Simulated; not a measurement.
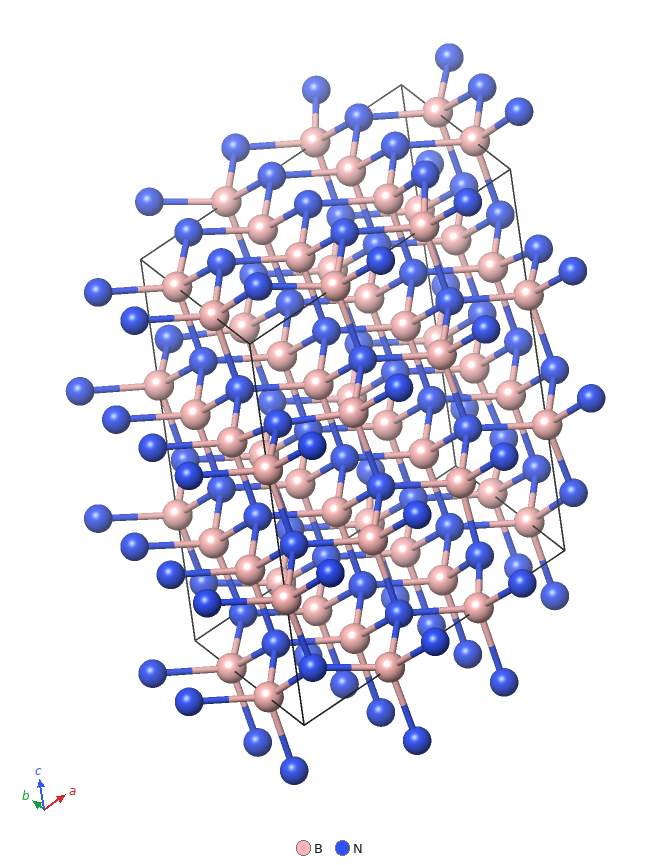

This ball-and-stick model is shown slightly off an axis. Thin lines show the simulation cell, with boundary atoms drawn in all their periodic places. A few atoms beyond the faces are included.

Cell parameters: a = 7.67 Å, b = 7.67 Å, c = 7.67 Å, α = 60.00°, β = 60.00°, γ = 60.00°.

The composition is B$_{26}$N$_{27}$.

Which of the Bravais lattices applies?

Answer. Face-centred cubic.

Describe the environment of the B atoms.

Answer. Four N in a tetrahedral arrangement at about 1.5 to 1.6 Å.

Describe the bonded network.

Answer. The bonds build a three-dimensional framework.

Origin of the cell: a structure as deposited in the Crystallography Open Database, repeated into a supercell with a point defect put in. The atoms were relaxed in a fixed cell with DFT, PBE, plane-wave PAW, scalar-relativistic.

The run behind this (53 atoms in its input) took 2.5 min (wall time) on one thread of Intel Xeon Platinum 8259CL (Skylake/Cascade Lake). The host was shared, and the program was a development build.
